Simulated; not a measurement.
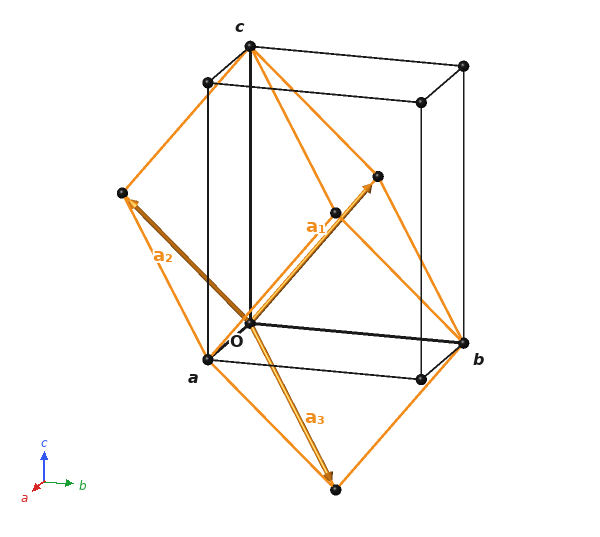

For Ba₂Bi₃, a calculation's input that goes back to an entry of the Crystallography Open Database (an earlier step may have relaxed or displaced it): the conventional cell (thin) and a primitive cell (coloured, vectors a₁, a₂, a₃), with the lattice points alone. All values are computed from the atomic coordinates in the standard setting (tolerance 0.002 Å).

a = 4.814 Å, b = 7.976 Å, c = 10.251 Å, α = 90.00°, β = 90.00°, γ = 90.00°.

### What is the centring, and how are the primitive vectors built?

I, body-centred orthorhombic, with lattice points at (0, 0, 0), (1/2, 1/2, 1/2). a₁ = −1/2 a + 1/2 b + 1/2 c; a₂ = 1/2 a − 1/2 b + 1/2 c; a₃ = 1/2 a + 1/2 b − 1/2 c.

### Give the primitive cell's size and content.

Edges 6.926, 6.926, 6.926 Å; angles 139.32°, 109.69°, 84.53°; volume 196.80 Å³, 1/2 of the conventional cell; 5 of its 10 atoms.

Time and hardware: the r2SCAN single point behind this (5 atoms in its input) took 5.3 min on one thread (processor not recorded). The program was a development build.
